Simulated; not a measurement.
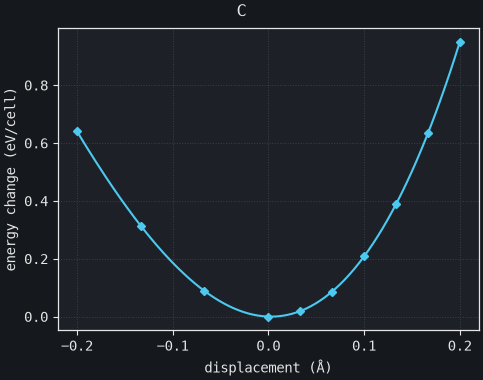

The plot gives the computed energy change against displacement for C, space group P6_3/mmc (No. 194).

The given structure:
```
CELL_PARAMETERS angstrom
2.52210 0.00000 0.00000
-1.26105 2.18420 0.00000
0.00000 0.00000 8.23710
ATOMIC_POSITIONS crystal
C 0.00000 0.00000 0.09375
C 0.00000 0.00000 0.59375
C 0.00000 0.00000 0.40625
C 0.00000 0.00000 0.90625
C 0.33333 0.66667 0.15625
C 0.66667 0.33333 0.65625
C 0.33333 0.66667 0.34375
C 0.66667 0.33333 0.84375
```

Computed with an electronic-structure code: one atom of a crystal moved along a line, all else fixed, by plane-wave density functional theory with PAW datasets, free energies less that of the undisturbed cell, pressure positive in compression; scalar-relativistic. Level: r2SCAN, no spin polarisation.

wave cutoff 500 eV; k mesh 12×12×4; occupations Gaussian; smearing width 0.05 eV; k shift (0, 0, 0) (mesh steps); start as given; moved atom 5; direction (0, −0.9428, −0.3333) (Cartesian unit vector).

From this curve and the settings, what does the calculation give for the force along the direction (sum over moved atoms), pressure and gap on the k mesh at the same points?

The force along the direction (sum over moved atoms) falls from 5.5 eV/Å at displacement −0.2000 Å to −10.6 eV/Å at 0.2000 Å, and changes sign near 0.003 Å. The pressure goes from 0.834 GPa at displacement −0.2000 Å to 2.955 GPa at 0.2000 Å, not monotonically, with a low of −1.919 GPa at 0.0000 Å, and changes sign near −0.159 Å and 0.133 Å. The gap on the k mesh stays open and runs from 2.364 eV at displacement −0.2000 Å to 3.041 eV at 0.2000 Å, with its largest value, 4.643 eV, at 0.0000 Å.

```
displacement (Å)  force along the direction (sum over moved atoms) (eV/Å)  pressure (GPa)  gap on the k mesh (eV)
         -0.2000                                                      5.5           0.834                   2.364
         -0.1333                                                      4.2          -0.533                   3.478
         -0.0667                                                      2.4          -1.518                   4.171
          0.0000                                                      0.1          -1.919                   4.643
          0.0333                                                     -1.3          -1.829                   4.542
          0.0667                                                     -2.8          -1.500                   4.399
          0.1000                                                     -4.5          -0.898                   4.200
          0.1333                                                     -6.3           0.014                   3.923
          0.1667                                                     -8.4           1.286                   3.529
          0.2000                                                    -10.6           2.955                   3.041
```

Limits of the calculation: reference crystal is not relaxed.

Time and hardware: 10 of the runs behind this (r2SCAN single point; inputs of 8 atoms) took 2.9 to 35 s of wall time each (median 31 s), on 2 threads of Intel Xeon Platinum 8375C (Ice Lake) or Intel Xeon at 2.5 GHz (Skylake/Cascade Lake). Launch command: `dft run input.yaml --threads 2 --pin off --max-ram 5120MiB --backend cpu --events-out ev --progress --plain --runs-dir out`. The hosts were shared, so the times are rough. The program was a development build.
